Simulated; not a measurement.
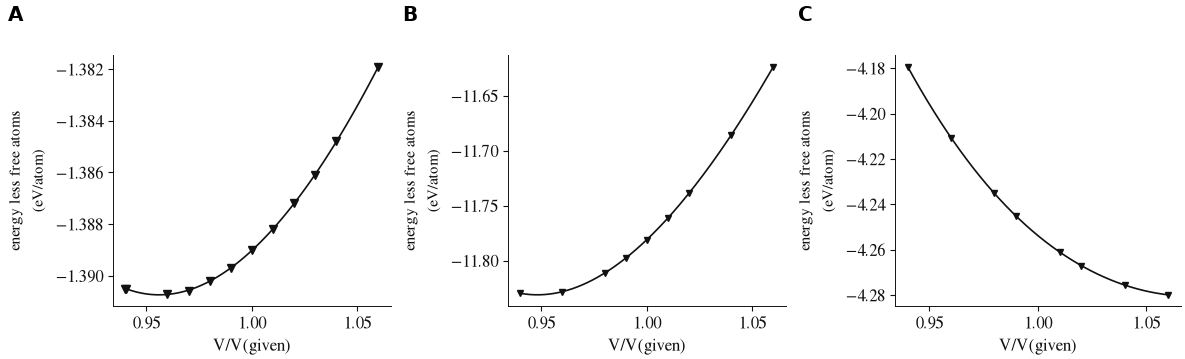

Each panel shows the energy less free atoms against V/V(given) for one of these solids: Na, Im-3m (No. 229), 38.0 Å³/atom; Os, Fm-3m (No. 225), 14.7 Å³/atom; Sb, Fm-3m (No. 225), 24.5 Å³/atom.

Method: periodic Kohn-Sham DFT of a crystal at fixed atoms, scaled to the stated factor times the given cell; pressure positive in compression, energy less spherical unpolarised free atoms. Level: PBEsol.

> Match the panels to the solids.

A is Na (energy less free atoms from −1.3907 eV/atom to −1.3819 eV/atom, V0 36.31 Å³/atom, B0 7.62 GPa); B is Os (energy less free atoms from −11.8298 eV/atom to −11.6235 eV/atom); C is Sb (energy less free atoms from −4.2799 eV/atom to −4.1793 eV/atom).

For Os, limits of the calculation: cell far from its zero-pressure volume; no spin-orbit coupling on heavy atoms.

For Sb, limits of the calculation: no spin-orbit coupling on heavy atoms; the volumes run don't bracket the minimum of the energy, so any equilibrium value is extrapolated.

Run times: 29 timed runs behind this took 2.1 to 23 s of wall time each (median 3.9 s), on one thread of Arm Neoverse V2. Launch command: `dft run input.yaml --threads 1 --pin off --max-ram 3072MiB --backend cpu --events-out ev --progress --plain --runs-dir out`. The hosts were shared, so the times are rough. The program was a development build.
